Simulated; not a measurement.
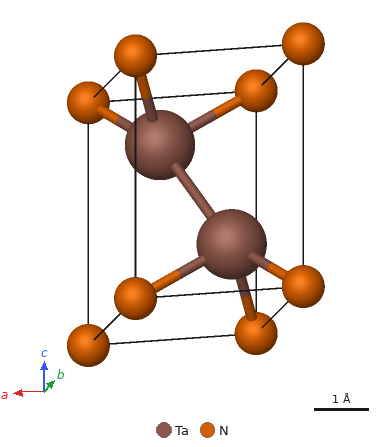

This ball-and-stick model is shown from a general direction. The lines enclose the conventional unit cell; boundary atoms appear with their images.

Ta₂N, space group P-3m1 (No. 164), a = 3.26 Å, b = 3.26 Å, c = 4.76 Å, α = 90.00°, β = 90.00°, γ = 120.00°.

Run with DFT PBE, scalar-relativistic, plane waves, PAW and these settings: a cutoff energy of 420 eV, k-grid 18×18×10, Gaussian smearing of 0.15 eV, no spin polarisation.

**Predict the gap.**

No gap: in this calculation bands cross the Fermi level.

**Would the cell expand or shrink if it could?**

The computed pressure is -16.6 GPa (stretched: it would shrink). The stress isn't hydrostatic: its largest component is 21.2 GPa in size.

The model was built from a structure listed in the Materials Project. The cell was then strained or its atoms displaced on purpose. It went into a calculation with the program.

At this level of theory the run's own cell isn't at rest (stretched, at -17 GPa and forces up to 0.8 eV/Å), so its distances can differ from those at equilibrium, the more so the softer the solid.

Cost: a run of the PBE single point behind this (3 atoms in its input) needed 2.1 s on 2 threads of AMD EPYC 9R45 (Zen 5), with a peak memory of 0.53 GiB. The command was `dft run input.yaml --threads 2 --pin off --max-ram 5120MiB --backend cpu --events-out ev --progress --plain --runs-dir out`. The host was shared, and the program was a development build.
